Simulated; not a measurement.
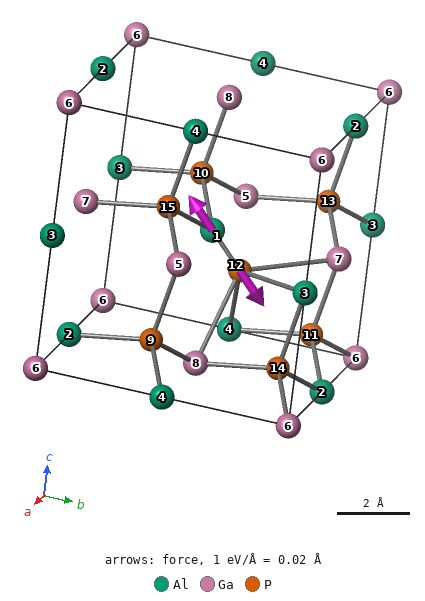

Starting geometry of a defect cell of composition Al$_{4}$Ga$_{4}$P$_{7}$ (started half-way along a vacancy jump, in the symmetry of that start) with the computed forces as purple arrows. A ball-and-stick model of the cell of the calculation, seen slightly off an axis.

Method: DFT PBE, scalar-relativistic, plane waves, PAW. (plane-wave cutoff 420 eV; k-point mesh 4 × 4 × 4; occupations gaussian; smearing width 0.05 eV; no spin polarisation; atoms relaxed in a fixed cell; force threshold 0.02 eV/Å; at most 60 steps)

### What follows when this structure is relaxed?

It isn't relaxed: the largest force vector, on P12, is 61.45 eV/Å. The final displacements follow the starting forces only in part (cosine between the two patterns 0.51). The energy falls by 17.309 eV per cell of the calculation in 6 accepted moves (8 points after the start). Largest force component: 43 eV/Å at the start, 0.0062 eV/Å at the end. The line search rejected the trial steps at points 5, 7 of the run, counted from 0. The largest move is that of Ga6, 0.66 Å along [0 1 −1]. By element the largest moves are Ga 0.66 Å, Al 0.57 Å, P 0.38 Å. The lattice vectors keep their values. Among the contacts that change: Al1–P12 1.377 → 2.325 Å, Al3–P12 3.080 → 2.618 Å, Ga7–P12 3.077 → 2.828 Å, Ga6–P11 2.388 → 2.512 Å. Among the angles between lasting bonds that change: Al3–P14–Ga8 109.4° → 89.1°, P11–Ga6–P14 109.6° → 91.4°, Al4–P15–Ga7 109.4° → 127.5°. The run took 3.2 min on 4 threads of Arm Neoverse V1 (shared host), peak memory 1.1 GiB.

Limits of the set-up: the periodic images lie only 7.8 Å apart, so the values are limited by the cell's size.
